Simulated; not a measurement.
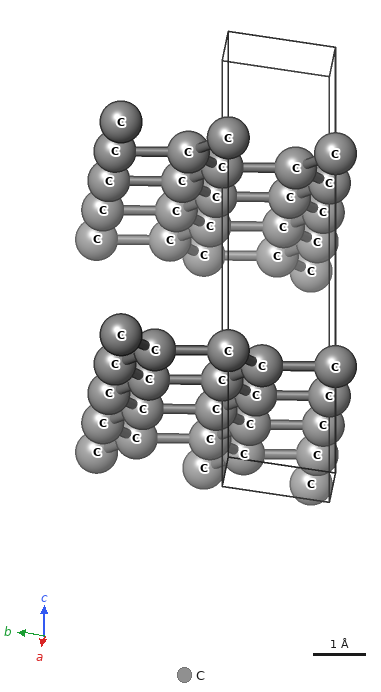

Reference structure: a crystal of C (set up in P6_3/mmc). Style: ball-and-stick. Shown: the cell of the calculation, repeated 4 × 2 × 1 with one cell outlined, from a free direction.

Computed with an electronic-structure code, DFT PBE, scalar-relativistic, plane waves, PAW. Set-up: plane-wave cutoff 420 eV; occupations gaussian; smearing width 0.1 eV; no spin polarisation. The k-mesh is chosen for each cell (18×18×6, 18×18×10).

Now this is done to it. Every carbon atom is replaced by boron, which gives B. Cell and atoms are relaxed again (to zero pressure within 0.1 GPa, forces under 0.01 eV/Å).

Input
```yaml
crystal:
  lattice:
    - [3.0040793466, 0.0, 0.0]
    - [-1.5020396733, 2.6016090292, 0.0]
    - [0.0, 0.0, 3.952161553]
  atoms:
    - { symbol: B, position: [0.0, 0.0, 0.25] }
    - { symbol: B, position: [0.0, 0.0, 0.75] }
    - { symbol: B, position: [0.3333333333, 0.6666666667, 0.25] }
    - { symbol: B, position: [0.6666666667, 0.3333333333, 0.75] }
basis:
  ecutwfc: 420
kpoints:
  mp_grid: { grid: [18, 18, 10] }
hamiltonian:
  xc: pbe
scf:
  occupations: { method: gaussian, width: 0.1 }
output:
  forces: true
  stress: true
  eigenvalues: true
relax:
  adjacent_minimum: "off"
  f_tol: 0.01
  max_steps: 60
  cell: { stress_tol: 0.1 }
```

Run as
```bash
dft run input.yaml --threads 1 --pin off --max-ram 2560MiB --backend cpu --events-out ev --progress --plain --runs-dir out
```

What does the calculation give for the changed structure?

The volume per atom goes from 11.15 to 7.83 Å³. Cell: a = b 2.467 → 2.994 Å (+21.4 %), c 8.465 → 4.033 Å (−52.4 %). Volume −29.8 %. The space group stays P6_3/mmc (No. 194).

Drawn alike, the variant:

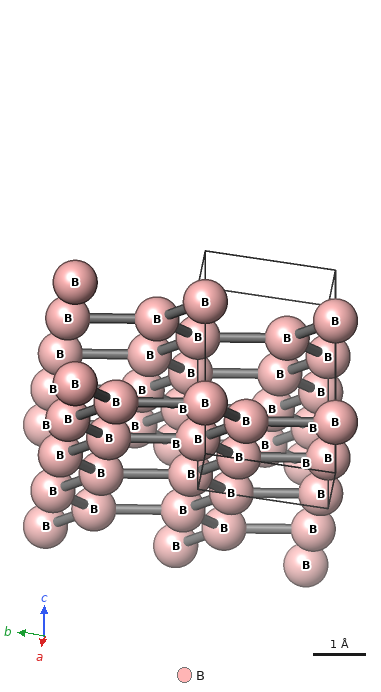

Limits of the set-up: without a dispersion correction the spacing of layers or molecules that only dispersion holds together is unreliable.

Cost: one of the runs behind this, the PBE cell relaxation (4 atoms in its input), took 22 s of wall time on one thread of Intel Xeon Platinum 8259CL (Skylake/Cascade Lake), with a peak memory of 0.43 GiB. The host was shared, and the program was a development build.
